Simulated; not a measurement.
## Run report: TaNi2, single-point calculation

TaNi2 (I4/mmm, 3 atoms in the cell), computed with DFT, PBE, plane waves, PAW, no spin polarisation.

The structure derives from an entry of the Crystallography Open Database.

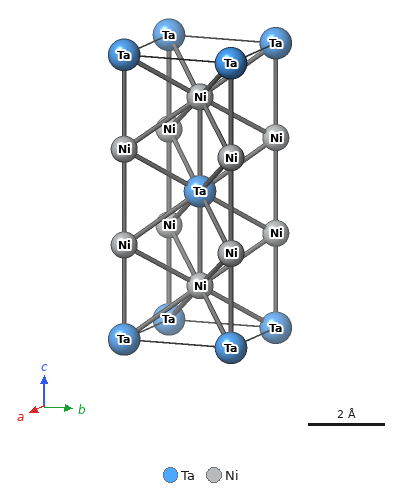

*The structure as given in the input (ball-and-stick view of the cell 2 times as large as that of the calculation, set on its symmetry axes, seen slightly off an axis).*

### The input
```yaml
crystal:
  lattice:
    - [-1.5353780349, 1.5353780349, 3.8415857052]
    - [1.5353780349, -1.5353780349, 3.8415857052]
    - [1.5353780349, 1.5353780349, -3.8415857052]
  atoms:
    - { symbol: Ta, position: [0.0, 0.0, 0.0] }
    - { symbol: Ni, position: [0.3317794076, 0.3317794076, 0.0] }
    - { symbol: Ni, position: [0.6682205924, 0.6682205924, 0.0] }
basis:
  ecutwfc: 420
kpoints:
  mp_grid: { grid: [18, 18, 18] }
hamiltonian:
  xc: pbe
scf:
  occupations: { method: methfessel_paxton, width: 0.025 }
  initial_density: { chi_scale: 0.1 }
output:
  forces: true
  eigenvalues: true
  stress: true
```

Command:
```bash
dft run input.yaml --threads 1 --pin off --max-ram 2560MiB --backend cpu --events-out ev --progress --plain --runs-dir out
```

### Output
```
basis.fft_grid_basis auto: the FFT boxes are laid along the combinations [[1, 0, 1], [0, 1, 1], [0, 0, 1]] of the cell's own vectors, 3.071, 3.071 and 4.413 Å long. The dense box has 24×24×30 points. Along the cell's own vectors, as sized, it would have 30×30×30, 1.56 times as many. Of the 16 symmetry operations that the crystal satisfies within crystal.symmetry.tolerance (time reversal apart; of a slab, those that keep its plane) the dense box along the cell's own vectors carries 16, and the one as laid loses 12 of those. basis.fft_grid_basis: typed keeps the cell's own vectors: state it where this run's energies or levels are differenced outside the engine with another run's, or held beside a run that keeps those vectors.
Engine: dft, x86_64-unknown-linux-gnu
Pseudopotentials: kind: paw
Pseudopotential: Ta, paw, valence charge 13, recommended cutoff 420 eV (normal), Ta.paw
Pseudopotential: Ni, paw, valence charge 18, recommended cutoff 420 eV (normal), Ni.paw
Functional definition: PBE
  parameter kappa = 0.804
  parameter beta = 0.06672455060314922
  exchange = pbe_x(kappa = kappa, mu = beta*pi^2/3)
  correlation = pbe_c(beta = beta)
Crystal: 3 atoms, lattice volume = 36.224 Å³
Basis set: ecut = 420 eV, 721 PW (Γ), FFT grids on a1+a3, a2+a3, a3, exchange–correlation on 48×48×60 points (8 copies of the dense FFT grid, shifted against one another)
Bands: 30, of which v1, the nominal top of the filled ones, is band 25 counted from 1 (24 counted from 0)
Symmetry: 16 space group operations
Space group: I4/mmm (ITA 139), of the structure as read, at distance tolerance 3.3e-5 Å
k-points: 480 of 5832
Non-local potential: Ta, projectors of the file, l = 0: 3, l = 1: 2, l = 2: 2, l = 3: 1
Non-local potential: Ni, projectors of the file, l = 0: 3, l = 1: 2, l = 2: 3, l = 3: 1
PAW form: soft (Blöchl's): semilocal exchange-correlation on the pseudo side does not see the compensation charge
PAW one-centre angular grid: Ta, 590 points (default); XC on 64 Gauss nodes
PAW one-centre angular grid: Ni, 590 points (default); XC on 64 Gauss nodes
Initial density: superposition of atomic densities (chi_scale 0.1, normalization cell, long waves kept (reshape's long-wave potential 0.00 eV rms))
Initial wavefunctions: pseudopotential atomic-orbital guess
Functional: x = pbe(κ = 0.804, μ = 0.2195149727645171), c = pbe(β = 0.06672455060314922)
SCF iter   1: F=—  HF=-21612.659813 eV  |F-HF|=—  |Δ(HF+E_count)|=         —  Δρ=4.55e-2  dr2=6.41e-1  ethr=3.10e-3  ⟨swp⟩=5.0  Hψ=49691  notcnv=0
preconditioner: auto → Kerker (q_TF=auto, 2.869 Å⁻¹)  [metal: Δε(μ)=0.007 eV  Ē_g=12.215 eV  σ=0.025 eV  W_gap=0.23  n_scr=10 (ndim 8)  ℏωp=34.4 eV  f_vac=0.000  D(μ)=0.90/eV (n_scr^D=2)]
SCF iter   2: F=—  HF=-21612.528387 eV  |F-HF|=—  |Δ(HF+E_count)|=   1.31e-1  S|Δr|=    0.00e0  Δρ=2.96e-2  dr2=3.35e-1  ethr=1.31e-3  ⟨swp⟩=2.0  Hψ=20375  notcnv=0  defer=500
SCF iter   3: F=—  HF=-21612.483796 eV  |F-HF|=—  |Δ(HF+E_count)|=   4.46e-2  S|Δr|=    0.00e0  Δρ=1.11e-2  dr2=5.42e-2  ethr=6.83e-4  ⟨swp⟩=2.3  Hψ=21724  notcnv=0  defer=500
SCF iter   4: F=—  HF=-21612.471436 eV  |F-HF|=—  |Δ(HF+E_count)|=   1.24e-2  S|Δr|=    0.00e0  Δρ=2.95e-3  dr2=2.60e-3  ethr=1.11e-4  ⟨swp⟩=2.3  Hψ=22254  notcnv=0  defer=500
SCF iter   5: F=—  HF=-21612.471608 eV  |F-HF|=—  |Δ(HF+E_count)|=   1.72e-4  S|Δr|=    0.00e0  Δρ=9.06e-4  dr2=1.86e-4  ethr=5.31e-6  ⟨swp⟩=2.0  Hψ=19711  notcnv=0  defer=500
SCF iter   6: F=—  HF=-21612.471592 eV  |F-HF|=—  |Δ(HF+E_count)|=   1.68e-5  S|Δr|=    0.00e0  Δρ=1.44e-4  dr2=6.84e-6  ethr=3.80e-7  ⟨swp⟩=1.2  Hψ=14190  notcnv=0  defer=500
SCF iter   7: F=—  HF=-21612.471589 eV  |F-HF|=—  |Δ(HF+E_count)|=   2.11e-6  S|Δr|=    0.00e0  Δρ=3.66e-5  dr2=5.83e-7  ethr=1.40e-8  ⟨swp⟩=2.2  Hψ=25602  notcnv=0  defer=496
SCF iter   8: F=-21612.471589 eV  HF=-21612.471589 eV  |F-HF|=4.15e-8  |Δ(HF+E_count)|=   1.05e-7  S|Δr|=    0.00e0  Δρ=1.03e-5  dr2=5.94e-8  ethr=2.04e-10  ⟨swp⟩=9.8  Hψ=62720  notcnv=0
SCF 1 converged in 8 iterations: F = -21612.471589 eV  dr2 = 5.94e-8
  greatest PAW one-centre occupation: 1.000 electrons in one spin orbital (limit 2), on the Ni atom at site 2 (counted from 0), in its partial waves of l = 1
SCF converged after 8 iterations
Stability not checked: this state was not tested for a lower state beside it, because cold or Methfessel-Paxton smearing, or corrected tetrahedra, fill the levels in a way that the test cannot read (fill_not_monotonic; see scf.lower_state_search)
Free energy (F): -21612.471589 eV
Harris-Foulkes:  -21612.471589 eV  (|F-HF|=4.15e-8)
Internal energy: -21612.471573 eV  (E = F + TS)
E sigma→0 (E₀):  -21612.471585 eV
Entropy (-TS):   -0.000016 eV (-0.005 meV/atom)
Fermi energy:    20.949493 eV
--- Per-component energies (eV) ---
  E_band       = -568.542179
  E_kinetic    = 940.193246
  E_local      = -7735.602235  (includes V_loc(G=0)·N_el)
  E_nonlocal   = 1282.301216
  E_hartree    = 3266.812127
  E_xc         = -392.252527
  E_vxc        = -428.349627  (∫ρ·V_xc dr)
  E_paw        = -11654.531771  (= ΣΔE_a)
  E_vpaw       = -1160.721790  (= ΣTr[D̂ρ^β])
  E_aug_tail   = 0.001098  (compensation charges beyond the density's cutoff)
  E_ewald      = -7319.392728
  E_smearing   = -0.000016  (= −TS)
  E_closure    = -0.000000  (closes the sum)
  Σ components = -21612.471589   (vs F -21612.471589, Δ=0.00e0)
--- Forces (eV/Å), atoms counted from 1 ---
  atom   1  Ta    -0.00000000    -0.00000000     0.00000000
  atom   2  Ni    -0.00000000     0.00000000     0.00102060
  atom   3  Ni     0.00000000     0.00000000    -0.00102060
  max |Σ_I F_I| component: 6.94e-18 eV/Å
--- Stress (GPa, compression-positive) ---
       24.851650      -0.000000       0.000000
       -0.000000      24.851650      -0.000000
        0.000000       0.000000      24.807046
  P = ⅓ Tr σ = 24.8368 GPa (248.368 kbar)
--- Band table (eV; the first three rows and the last of 480) ---
  k-point 0: bands = ["-82.5630", "-82.5391", "-46.9215", "-43.0260", "-42.9641", "-42.9641", "-42.9502", "-42.9004", "-42.9004", "-13.5039", "-13.3185", "-13.3185", "11.4560", "16.8771", "16.9555", "17.3272", "17.8816", "18.0182", "18.8360", "18.8360", "18.9122", "18.9122", "19.5497", "19.8124", "21.4343", "21.8395", "21.8395", "25.0018", "25.4883", "31.0191"]
  k-point 1: bands = ["-82.5626", "-82.5394", "-46.9204", "-43.0262", "-42.9669", "-42.9646", "-42.9459", "-42.9020", "-42.9004", "-13.5010", "-13.3320", "-13.3305", "11.5883", "16.9209", "16.9967", "17.3127", "17.8673", "18.0323", "18.8005", "18.8308", "18.8370", "18.9566", "19.5641", "19.6950", "21.4469", "21.7837", "21.9261", "24.8848", "25.7193", "30.9801"]
  k-point 2: bands = ["-82.5616", "-82.5402", "-46.9170", "-43.0266", "-42.9709", "-42.9663", "-42.9374", "-42.9070", "-42.9004", "-13.4930", "-13.3700", "-13.3650", "11.9739", "17.0357", "17.1138", "17.2774", "17.7900", "18.0701", "18.6306", "18.6571", "18.8351", "19.0796", "19.5815", "19.5952", "21.4999", "21.6213", "22.0709", "24.5247", "26.3025", "30.9019"]
  k-point 479: bands = ["-82.5595", "-82.5426", "-46.9258", "-42.9866", "-42.9826", "-42.9680", "-42.9680", "-42.8965", "-42.8965", "-13.5320", "-13.3170", "-13.3170", "13.9021", "14.8182", "15.7283", "16.2477", "18.3959", "18.3959", "18.5061", "18.8305", "18.8305", "19.1713", "19.2257", "20.0760", "21.0424", "24.0104", "24.0141", "24.0141", "25.0432", "27.9419"]
```

### Key numbers

- outcome: converged
- space group (tolerance 0.01 Å): I4/mmm (139)
- electrons treated: 49
- free energy: −21612.4716 eV
- Fermi energy: 20.949 eV
- gap on the k-point mesh: none (metallic)
- pressure: 24.84 GPa
- largest force (length of the vector): 0.001 eV/Å
- hardware: 1 thread of AMD EPYC (Zen 5), 192 GiB of memory available, shared host
- wall time: 11 s
- peak memory: 0.65 GiB

### Remarks

Settings chosen away from the usual ones: scf.occupations.method set to methfessel_paxton (from gaussian); scf.occupations.width set to 0.025 (from 0.1); scf.initial_density.chi_scale set to 0.1. The run has no spin polarisation, so a magnetic state may lie lower. Spin–orbit coupling is left out, which matters for Ta. The cell is under a pressure of 25 GPa at this level, so it is not at its equilibrium volume.
